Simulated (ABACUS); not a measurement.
# A series of single points on SnP

System: SnP (2 atoms in the cell).
Method: Kohn-Sham DFT of a periodic cell, PBE, PseudoDojo NC SR 0.4.1 PBE standard, no spin polarisation (ABACUS 3.10.1).

The 7 runs differ only in the geometry, by an even scaling of the cell at fixed fractional positions. The structure derives from a Materials Project entry.

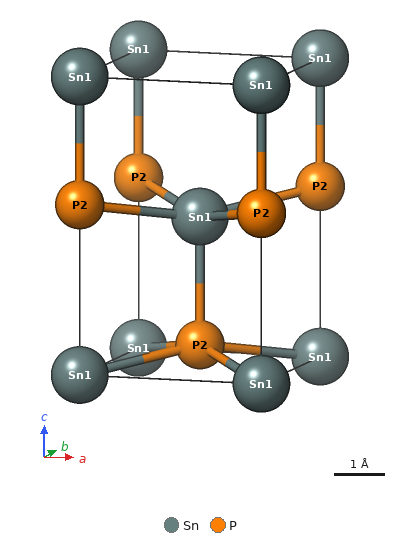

Figure 1. The structure of run 4 (ball-and-stick view of the cell 2 times as large as that of the calculation, set on its symmetry axes, seen slightly off an axis; atoms are numbered from 1 in the order of the input).

### Input of run 4
```
INPUT_PARAMETERS
suffix              SnP
calculation         scf
basis_type          lcao
pseudo_dir          ./
orbital_dir         ./
symmetry            1
dft_functional      pbe
ecutwfc             100
pseudo_rcut         10
nspin               1
nbands              14
ks_solver           genelpa
smearing_method     fd
smearing_sigma      0.00367493
scf_thr             1e-07
scf_nmax            100
mixing_type         broyden
mixing_beta         0.7
cal_force           1
cal_stress          1
out_mul             1
```

### File STRU of run 4
```
ATOMIC_SPECIES
Sn 118.7100 Sn.upf
P 30.9738 P.upf

NUMERICAL_ORBITAL
Sn_confined-atom_8au_2s2p2d.orb
P_confined-atom_7au_2s2p1d.orb

LATTICE_CONSTANT
1.8897261246

LATTICE_VECTORS
-1.9203422812 1.9203422812 3.0350411077
1.9203422812 -1.9203422812 3.0350411077
1.9203422812 1.9203422812 -3.0350411077

ATOMIC_POSITIONS
Direct

Sn
0.0
1
0.0006089000 0.0006089000 0.0000000000 1 1 1

P
0.0
1
0.5713921000 0.5713921000 0.0000000000 1 1 1
```

### File KPT of run 4
```
K_POINTS
0
Gamma
10 10 10 0 0 0
```

Command:
```bash
OMP_NUM_THREADS=1 mpirun -np 4 abacus > log
```

Run 3 differs from it as follows:
```diff
--1.9203422812 1.9203422812 3.0350411077
-1.9203422812 -1.9203422812 3.0350411077
-1.9203422812 1.9203422812 -3.0350411077
+-1.9074536896 1.9074536896 3.0146710905
+1.9074536896 -1.9074536896 3.0146710905
+1.9074536896 1.9074536896 -3.0146710905
```

### Results, with one run withheld

```csv
run,volume per atom (Å³),"free energy per atom, from the lowest run given (meV)",pressure (GPa)
1,21.042,52.44,8.48
2,21.489,31.80,6.34
3,21.937,?,?
4,22.385,6.85,2.72
5,22.832,1.42,1.20
6,23.280,0.00,−0.16
7,23.728,2.15,−1.37
```

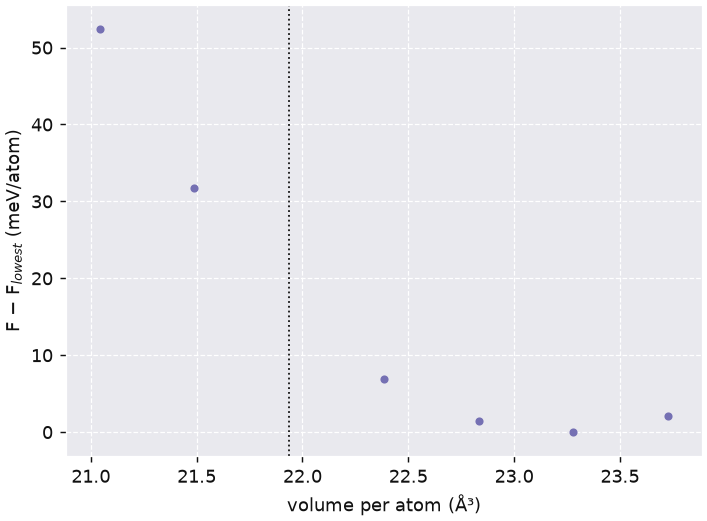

Figure 2. Free energy per atom of the runs given; the dotted line marks run 3.

What should run 3 give?

A cubic polynomial in V^(−2/3) (the Birch–Murnaghan form), fitted to the 6 runs given, misses them by under 0.01 meV per atom. With x = V^(−2/3) − 0.12575 Å⁻², it reads F = 6.1843 + 4298.5 x + 7.518e+05 x² + 2.8866e+06 x³ (meV per atom). At run 3 it gives 16.79 meV per atom, and the run itself gives 16.80. The slope of the fit gives a pressure −dF/dV of 4.43 GPa there, and the run prints 4.43 GPa. The fit has its minimum at 23.226 Å³ per atom, where V d²F/dV² gives 67.2 GPa. Cell shape and fractional positions are held, so this is the stiffness under even scaling; the relaxed bulk modulus wasn't computed.

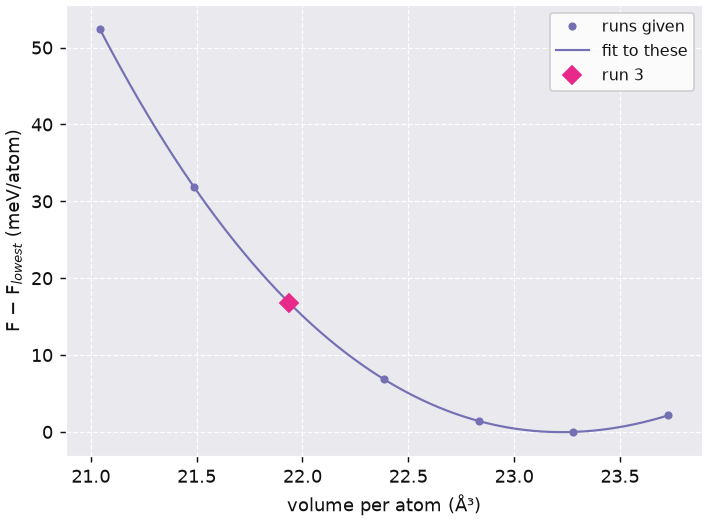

Figure 3. The fit and the withheld run.

### Some lines of the output (run 3)
```
[...]
 E_Fermi        0.7477284267         10.1733671593
 E_Fermi        0.7637637040         10.3915383002
 E_Fermi        0.7602897899         10.3442732738
 E_Fermi        0.7612149727         10.3568610321
 E_Fermi        0.7613003057         10.3580220466
 E_Fermi        0.7613466323         10.3586523519
 E_Fermi        0.7613466265         10.3586522737
 E_Fermi        0.7613467041         10.3586533295
 E_KS(sigma->0) -171.4514154164      -2332.7161798281
 E_Fermi        0.7613467064         10.3586533599
 final etot is -2332.7179011 eV
 EFERMI = 10.35865336 eV
 TOTAL-PRESSURE: 44.273581 KBAR
 !FINAL_ETOT_IS -2332.7179010851568819 eV
```

Notes: Points of doubt noted for this run: home made orbitals.

Wall time of the runs with 2 atoms in the input: PBE equation of state (6 runs), 4.1 to 5 s each; PBE single point, 4.7 s. They ran on 4 MPI ranks of Intel Xeon Platinum 8581C (Emerald Rapids). This isn't a like-for-like benchmark. The hosts were shared with other jobs, which can slow a run.
